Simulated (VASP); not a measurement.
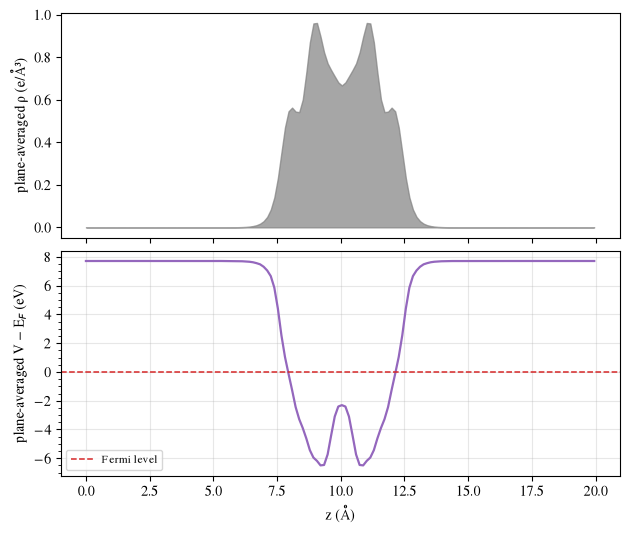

*TiO2 (slab). Plane average of the electrostatic potential energy of an electron and of the valence electron density across the slab.*

All numbers below come from Kohn-Sham DFT of a periodic cell, PBEsol, VASP PAW PBE potentials, recommended in VASP.

In a PAW calculation such maps are meaningful between the atoms, not at the nuclei.

**How far above the Fermi level of the calculation is the vacuum level?**

7.7 eV. The slab has a gap, so where the Fermi level lies in it, or at its edge, is a convention, and this isn't a work function in the metallic sense.

**What are the slab's thickness and the vacuum gap?**

The outermost nuclei are 4.1 Å apart, in 6 atomic planes; the rest of the cell's height, 16.0 Å, is vacuum.

The VASP run behind this took 48 s on 8 MPI ranks of Intel Xeon Platinum 8488C (Sapphire Rapids). Command: `mpirun -np 8 vasp_std > vasp.out`. The host was shared with other jobs.
